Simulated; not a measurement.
ZrCl4, space group P2/c (No. 13), a = 6.978 Å, b = 8.213 Å, c = 6.355 Å, α = 90.00°, β = 107.42°, γ = 90.00°

```json
{"site": "Zr", "Wyckoff": "2e", "x": "0.0000", "y": "0.8491", "z": "0.7500"}
{"site": "Cl1", "Wyckoff": "4g", "x": "0.7659", "y": "0.3334", "z": "0.0357"}
{"site": "Cl2", "Wyckoff": "4g", "x": "0.2057", "y": "0.9031", "z": "0.4937"}
```

Origin: coordinates from a relaxation with the program, DFT PBE, scalar-relativistic, plane waves, PAW.

Question: Describe the coordination of Zr.

Answer: ZrCl6: a slightly distorted octahedron (coordination number 6, S = 0.61; next best trigonal prism, S = 13.8). Bonds: 2 × Zr–Cl 2.33 Å, 2 × Zr–Cl 2.51 Å and 2 × Zr–Cl 2.70 Å. The next neighbour, not counted, lies at 4.03 Å.

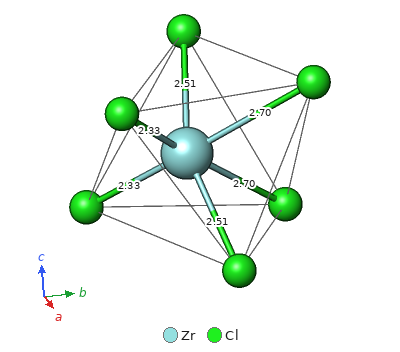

The polyhedron about Zr. The shape measure S (0 to 100) is the computed least-squares distance from an ideal polyhedron; S = 0 means ideal.

The PBE cell relaxation behind this (10 atoms in its input) took 37 s of wall time on one thread of Intel Xeon 6975P-C (Granite Rapids), with a peak memory of 0.8 GiB. The host was shared, and the program was a development build.
